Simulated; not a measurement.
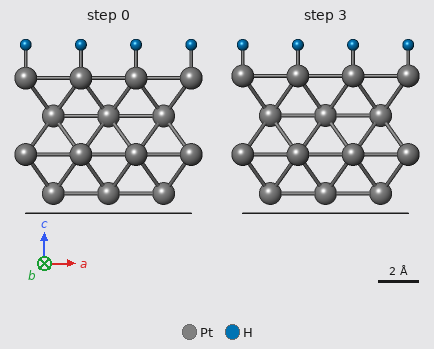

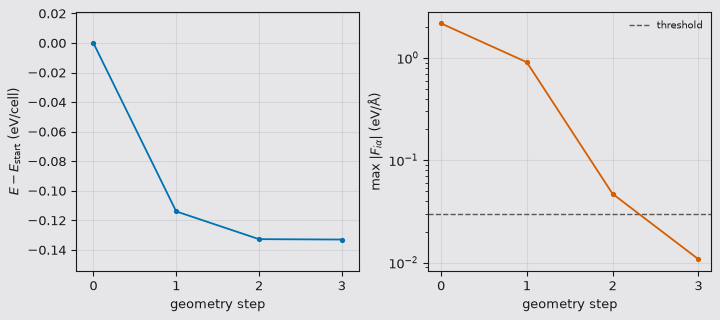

First and last geometry of a constrained relaxation of a slab of composition HPt4 (cut from the Fm-3m phase), with the history of the run. Style: ball-and-stick. Shown: the 3 × 3 repeat of the cell, outlined in the plane, without the vacuum, along the b axis.

Case: H put at a top Pt site. The slab is the (1 0 0) face of Pt with H on it. 2 atoms are held fixed.

All numbers below come from DFT PBEsol, scalar-relativistic, plane waves, PAW. Set-up: plane-wave cutoff 420 eV; k-point mesh 10 × 10 × 1; occupations gaussian; smearing width 0.1 eV; no spin polarisation; dipole correction; atoms relaxed in a fixed cell; force threshold 0.03 eV/Å; at most 70 steps.

What do the curves and the structures tell?

Answer. It converged. A Pt atom moves most: 0.11 Å along the normal (+c). By element the largest moves are Pt 0.11 Å, H 0.01 Å. The cell doesn't change. Some distances before and after: H–Pt 1.680 → 1.559 Å, Pt–Pt 2.728 → 2.791 Å, Pt–Pt 2.753 → 2.770 Å. After 3 geometry steps the energy has fallen by 0.133 eV per cell of the calculation. The largest force component left free by the constraints goes from 2.2 to 0.011 eV/Å.

Limits of the set-up: the periodic images lie only 2.8 Å apart, so the values are limited by the cell's size.

Time and hardware: the PBEsol relaxation behind this (5 atoms in its input) took 31 s of wall time on 2 threads of Arm Neoverse V2, with a peak memory of 0.47 GiB. Launch command: `dft run input.yaml --threads 2 --pin off --max-ram 5120MiB --backend cpu --events-out ev --progress --plain --runs-dir out`. The host was shared, so the time is rough. The program was a development build.
